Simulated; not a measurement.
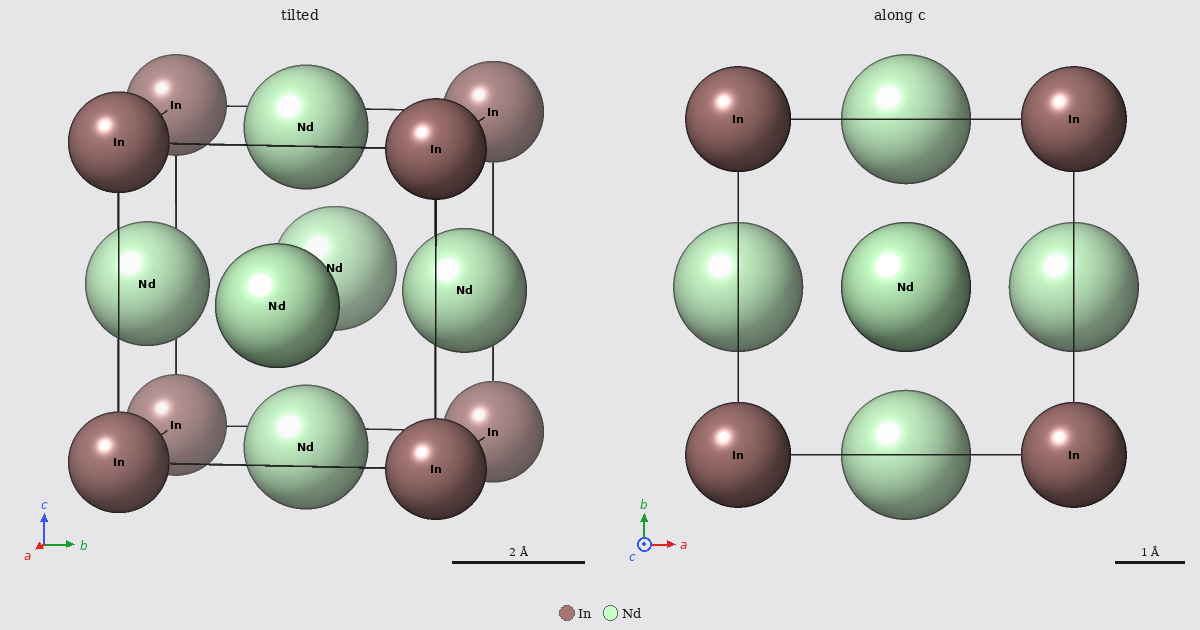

Crystal structure, spheres-only style, seen slightly off an axis and along the c axis. The wireframe shows the conventional unit cell.

The cell is given by a = 4.912 Å, b = 4.912 Å, c = 4.912 Å, α = 90.00°, β = 90.00°, γ = 90.00°.

**Read off the composition.**

Nd$_{3}$In. The cell holds 3 Nd, 1 In, counting shared atoms by their share.

**State the space group and its number.**

Pm-3m (No. 221), with In on 1a and Nd on 3c.

**Identify the structure type.**

Cu₃Au (L1₂) type.

The picture shows a structure as deposited in the Crystallography Open Database, scaled to 98.9 % of the listed volume; the geometry isn't optimised. An electronic-structure calculation with the program was run on it.

Cost: the run behind this (4 atoms in its input) took 3.6 min of wall time on one thread (processor not recorded). The program was a development build.
